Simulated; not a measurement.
## Single-point calculation, with input and output: BN (part 2 of 2)

BN (R3m, 64 atoms in the cell); DFT PBE, scalar-relativistic, plane waves, PAW, no spin polarisation; cutoff 420 eV, 3×3×3 k-mesh, Gaussian smearing of 0.05 eV. The structure derives from a Materials Project entry.

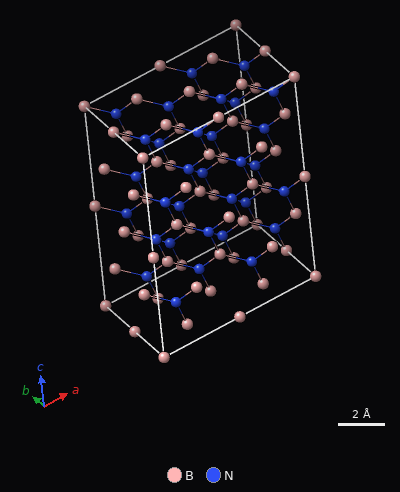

**Figure 1.** The structure as given in the input (ball-and-stick view of the cell of the calculation, seen slightly off an axis). An atom can appear more than once, as a periodic image.

Output, continued:
```
  k-point 1: bands = ["-13.0600", "-12.8208", "-12.6398", "-12.4548", "-12.1865", "-12.1865", "-12.1472", "-12.1472", "-11.5253", "-11.5253", "-11.3734", "-11.3734", "-11.1428", "-11.1157", "-10.8833", "-10.8833", "-10.7254", "-10.7254", "-10.3696", "-10.3299", "-10.1293", "-10.1293", "-10.0548", "-10.0548", "-10.0200", "-10.0200", "-9.9727", "-9.9727", "-9.6173", "-9.6173", "-9.5703", "-9.5703", "-4.1121", "-4.1121", "-4.0115", "-4.0115", "-3.7626", "-3.6437", "-3.5350", "-3.5350", "-3.5138", "-3.5138", "-3.4937", "-3.4937", "-3.4377", "-3.4377", "-2.3261", "-2.2745", "-2.2745", "-2.2662", "-2.2662", "-2.2260", "-1.8989", "-1.8989", "-1.8663", "-1.8663", "-1.4442", "-1.4442", "-1.3950", "-1.3950", "-1.3249", "-0.7371", "-0.7371", "-0.6759", "-0.6759", "-0.6355", "-0.1971", "-0.1971", "-0.1701", "-0.1701", "0.0847", "0.0847", "0.1441", "0.1441", "0.1848", "0.1848", "0.2745", "0.2745", "0.4843", "0.4926", "0.4926", "0.5865", "0.6371", "0.7472", "0.7472", "0.7700", "0.9287", "0.9287", "0.9556", "0.9556", "0.9817", "0.9817", "1.0048", "1.0439", "1.2920", "1.3314", "1.7000", "1.7000", "1.7217", "1.7217", "1.8000", "1.8000", "1.8655", "2.0972", "2.1851", "2.1851", "2.3837", "2.3873", "2.7091", "2.7221", "2.9523", "3.0114", "3.0224", "3.0295", "3.0295", "3.1429", "3.1429", "3.2673", "3.2673", "3.2703", "3.9834", "3.9834", "4.0079", "4.0079", "4.0143", "4.0143", "4.4657", "4.4657", "9.2183", "9.2183", "9.5405", "9.5405", "9.5533", "9.5533", "9.6312", "9.9601", "9.9601", "9.9967", "9.9967", "10.1251", "10.2828", "10.2828", "10.5805", "11.1165", "11.3133", "11.4827", "11.4827", "11.5445"]
  k-point 2: bands = ["-13.0388", "-12.8439", "-12.5702", "-12.5279", "-12.2718", "-12.2718", "-12.0571", "-12.0571", "-11.4688", "-11.4688", "-11.4320", "-11.4320", "-11.2132", "-11.0425", "-10.8703", "-10.8703", "-10.7392", "-10.7392", "-10.4108", "-10.2875", "-10.1132", "-10.1132", "-10.0369", "-10.0369", "-10.0233", "-10.0233", "-10.0050", "-10.0050", "-9.6200", "-9.6200", "-9.5674", "-9.5674", "-4.1140", "-4.1140", "-4.0088", "-4.0088", "-3.7292", "-3.6733", "-3.5658", "-3.5658", "-3.4868", "-3.4868", "-3.4856", "-3.4856", "-3.4438", "-3.4438", "-2.2957", "-2.2957", "-2.2897", "-2.2552", "-2.2486", "-2.2486", "-1.9221", "-1.9221", "-1.8426", "-1.8426", "-1.4626", "-1.4626", "-1.3850", "-1.3850", "-1.1846", "-0.7095", "-0.7095", "-0.7035", "-0.7035", "-0.2303", "-0.2303", "-0.2120", "-0.2120", "-0.1548", "-0.1548", "-0.1464", "0.0902", "0.0902", "0.1383", "0.1383", "0.1676", "0.2793", "0.3050", "0.3050", "0.3065", "0.3065", "0.5907", "0.6325", "0.9332", "0.9332", "0.9815", "0.9815", "1.0194", "1.0292", "1.2976", "1.3115", "1.3381", "1.3920", "1.3920", "1.4622", "1.4622", "1.6842", "1.6842", "1.7021", "1.7021", "1.7183", "1.7183", "1.9082", "1.9082", "2.3686", "2.4027", "2.5863", "2.7134", "2.7204", "2.7352", "3.0041", "3.0162", "3.0162", "3.0297", "3.1528", "3.1528", "3.5440", "3.5440", "3.6614", "3.6713", "3.6713", "3.8529", "3.8529", "4.0124", "4.0124", "4.5028", "4.5028", "9.1940", "9.1940", "9.3617", "9.3617", "9.6291", "9.6291", "9.9511", "9.9706", "9.9706", "10.0483", "10.0483", "10.2835", "10.2835", "10.4324", "10.5088", "11.3018", "11.3018", "11.3730", "11.3730", "11.5848"]
  k-point 5: bands = ["-12.9655", "-12.9213", "-12.6600", "-12.4326", "-12.2530", "-12.2530", "-12.0775", "-12.0775", "-11.5430", "-11.5430", "-11.3543", "-11.3543", "-11.2001", "-11.0564", "-10.8189", "-10.8189", "-10.7922", "-10.7922", "-10.3914", "-10.3078", "-10.0916", "-10.0916", "-10.0586", "-10.0586", "-10.0460", "-10.0460", "-9.9823", "-9.9823", "-9.5965", "-9.5965", "-9.5910", "-9.5910", "-4.0616", "-4.0616", "-4.0572", "-4.0572", "-3.7320", "-3.6687", "-3.5561", "-3.5561", "-3.5170", "-3.5170", "-3.4971", "-3.4971", "-3.4183", "-3.4183", "-2.3076", "-2.3021", "-2.3021", "-2.2465", "-2.2465", "-2.2422", "-1.9049", "-1.9049", "-1.8583", "-1.8583", "-1.4332", "-1.4332", "-1.4038", "-1.4038", "-0.7712", "-0.7399", "-0.7399", "-0.6740", "-0.6725", "-0.6725", "-0.3470", "-0.1982", "-0.1982", "-0.1682", "-0.1682", "-0.1130", "-0.1130", "0.1085", "0.1085", "0.1197", "0.1197", "0.2781", "0.2781", "0.3410", "0.3410", "0.6069", "0.6160", "0.8169", "0.8169", "0.9389", "0.9389", "0.9719", "0.9800", "0.9800", "1.0004", "1.0487", "1.2875", "1.2875", "1.3024", "1.3122", "1.4203", "1.6913", "1.6913", "1.7290", "1.7290", "2.3217", "2.3217", "2.3574", "2.3574", "2.3702", "2.4009", "2.5525", "2.5525", "2.6075", "2.7080", "2.7259", "2.7295", "3.0098", "3.0243", "3.2993", "3.2993", "3.3749", "3.3749", "3.4758", "3.6488", "3.6488", "3.8799", "3.8799", "4.2360", "4.2360", "4.2728", "4.2728", "9.3544", "9.3544", "9.6100", "9.6100", "9.6920", "9.6920", "9.7338", "9.7338", "9.7346", "9.7346", "9.9608", "10.3512", "10.3512", "10.4701", "10.7669", "11.2249", "11.2249", "11.4656", "11.5101", "11.5101"]
```

The run was set up as follows.

Input:
```yaml
crystal:
  lattice:
    - [-5.004487, -2.889342, 6.745869]
    - [5.004487, -2.889342, 6.745869]
    - [0.0, 5.778684, 6.745869]
  atoms:
    - { symbol: B, position: [0.999836, 0.499836, 0.499836] }
    - { symbol: B, position: [0.249836, 0.749836, 0.499836] }
    - { symbol: B, position: [0.249836, 0.499836, 0.749836] }
    - { symbol: B, position: [0.499836, 0.499836, 0.499836] }
    - { symbol: B, position: [0.749836, 0.749836, 0.499836] }
    - { symbol: B, position: [0.999836, 0.999836, 0.499836] }
    - { symbol: B, position: [0.249836, 0.249836, 0.499836] }
    - { symbol: B, position: [0.749836, 0.499836, 0.749836] }
    - { symbol: B, position: [0.999836, 0.749836, 0.749836] }
    - { symbol: B, position: [0.249836, 0.999836, 0.749836] }
    - { symbol: B, position: [0.999836, 0.499836, 0.999836] }
    - { symbol: B, position: [0.249836, 0.749836, 0.999836] }
    - { symbol: B, position: [0.249836, 0.499836, 0.249836] }
    - { symbol: B, position: [0.499836, 0.999836, 0.499836] }
    - { symbol: B, position: [0.749836, 0.249836, 0.499836] }
    - { symbol: B, position: [0.499836, 0.749836, 0.749836] }
    - { symbol: B, position: [0.749836, 0.999836, 0.749836] }
    - { symbol: B, position: [0.999836, 0.249836, 0.749836] }
    - { symbol: B, position: [0.499836, 0.499836, 0.999836] }
    - { symbol: B, position: [0.749836, 0.749836, 0.999836] }
    - { symbol: B, position: [0.999836, 0.999836, 0.999836] }
    - { symbol: B, position: [0.249836, 0.249836, 0.999836] }
    - { symbol: B, position: [0.749836, 0.499836, 0.249836] }
    - { symbol: B, position: [0.999836, 0.749836, 0.249836] }
    - { symbol: B, position: [0.249836, 0.999836, 0.249836] }
    - { symbol: B, position: [0.499836, 0.249836, 0.749836] }
    - { symbol: B, position: [0.499836, 0.999836, 0.999836] }
    - { symbol: B, position: [0.749836, 0.249836, 0.999836] }
    - { symbol: B, position: [0.499836, 0.749836, 0.249836] }
    - { symbol: B, position: [0.749836, 0.999836, 0.249836] }
    - { symbol: B, position: [0.999836, 0.249836, 0.249836] }
    - { symbol: B, position: [0.499836, 0.249836, 0.249836] }
    - { symbol: "N", position: [0.666381, 0.166381, 0.166381] }
    - { symbol: "N", position: [0.916381, 0.416381, 0.166381] }
    - { symbol: "N", position: [0.916381, 0.166381, 0.416381] }
    - { symbol: "N", position: [0.166381, 0.166381, 0.166381] }
    - { symbol: "N", position: [0.416381, 0.416381, 0.166381] }
    - { symbol: "N", position: [0.666381, 0.666381, 0.166381] }
    - { symbol: "N", position: [0.916381, 0.916381, 0.166381] }
    - { symbol: "N", position: [0.416381, 0.166381, 0.416381] }
    - { symbol: "N", position: [0.666381, 0.416381, 0.416381] }
    - { symbol: "N", position: [0.916381, 0.666381, 0.416381] }
    - { symbol: "N", position: [0.666381, 0.166381, 0.666381] }
    - { symbol: "N", position: [0.916381, 0.416381, 0.666381] }
    - { symbol: "N", position: [0.916381, 0.166381, 0.916381] }
    - { symbol: "N", position: [0.166381, 0.666381, 0.166381] }
    - { symbol: "N", position: [0.416381, 0.916381, 0.166381] }
    - { symbol: "N", position: [0.166381, 0.416381, 0.416381] }
    - { symbol: "N", position: [0.416381, 0.666381, 0.416381] }
    - { symbol: "N", position: [0.666381, 0.916381, 0.416381] }
    - { symbol: "N", position: [0.166381, 0.166381, 0.666381] }
    - { symbol: "N", position: [0.416381, 0.416381, 0.666381] }
    - { symbol: "N", position: [0.666381, 0.666381, 0.666381] }
    - { symbol: "N", position: [0.916381, 0.916381, 0.666381] }
    - { symbol: "N", position: [0.416381, 0.166381, 0.916381] }
    - { symbol: "N", position: [0.666381, 0.416381, 0.916381] }
    - { symbol: "N", position: [0.916381, 0.666381, 0.916381] }
    - { symbol: "N", position: [0.166381, 0.916381, 0.416381] }
    - { symbol: "N", position: [0.166381, 0.666381, 0.666381] }
    - { symbol: "N", position: [0.416381, 0.916381, 0.666381] }
    - { symbol: "N", position: [0.166381, 0.416381, 0.916381] }
    - { symbol: "N", position: [0.416381, 0.666381, 0.916381] }
    - { symbol: "N", position: [0.666381, 0.916381, 0.916381] }
    - { symbol: "N", position: [0.166381, 0.916381, 0.916381] }
basis:
  ecutwfc: 420
  fft_grid_basis: typed
kpoints:
  mp_grid: { grid: [3, 3, 3] }
hamiltonian:
  xc: pbe
  pseudopotentials: { kind: paw }
scf:
  occupations: { method: gaussian, width: 0.05 }
output:
  forces: true
  stress: false
  eigenvalues: true
  bader: false
  write_density: true
  volumetric_format: npy
```

Command:
```bash
dft run input.yaml --threads 4 --pin off --max-ram 10240MiB --backend cpu --events-out ev --progress --plain --runs-dir out
```

Results in brief:

| quantity | value |
| --- | --- |
| outcome | converged |
| space group (tolerance 0.01 Å) | R3m (160) |
| electrons treated | 256 |
| free energy | −17357.0649 eV |
| Fermi energy | 6.716 eV |
| gap on the k-point mesh | 4.29 eV |
| largest force (length of the vector) | 0.003 eV/Å |
| hardware | 4 threads of Arm Neoverse N1, 98 GiB of memory available, shared host |
| wall time | 25 s (CPU time 96 s) |
| peak memory | 2.3 GiB |
